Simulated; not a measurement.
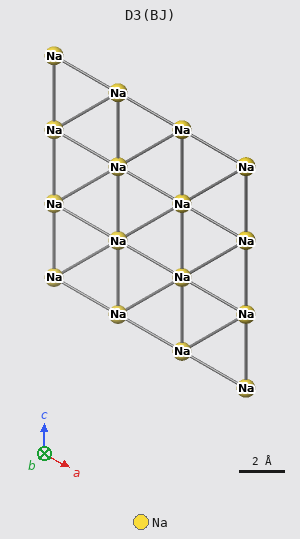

A crystal of Na (set up in Im-3m), relaxed (cell and atoms) with several dispersion corrections. The picture shows the result with D3(BJ). A ball-and-stick model of the cell of the calculation, repeated 3 × 1 × 3 with one cell outlined, seen along the b axis.

Computed with an electronic-structure code: PBE, built-in PAW. Set-up: plane-wave cutoff 420 eV; k-point mesh 9 × 9 × 9; occupations fermi-dirac; smearing width 0.05 eV; no spin polarisation; cell and atoms relaxed; force threshold 0.01 eV/Å.

```csv
dispersion correction,volume (Å³/atom),a (Å)
D3(BJ)-ATM,?,?
D3(BJ),34.060,3.537
D4,36.648,3.624
none,36.702,3.626
```

**Fill in the missing row.**

With D3(BJ)-ATM the volume falls between D3(BJ) (34.060) and D4 (36.648). The calculation gives 34.260 Å³/atom (a = 3.544 Å). In order of volume: D3(BJ) < D3(BJ)-ATM < D4 < none; the spread is 7.8 %.

Whether another phase lies lower wasn't checked.

Cost: 4 timed runs behind this took 0.64 to 0.96 s of wall time each, on 2 threads of AMD EPYC 9R45 (Zen 5). Among them: PBE cell relaxation, 0.64 s; PBE+D4 cell relaxation, 0.96 s. Each time covers all that its run computed. The hosts were shared with other jobs. The program was a development build.
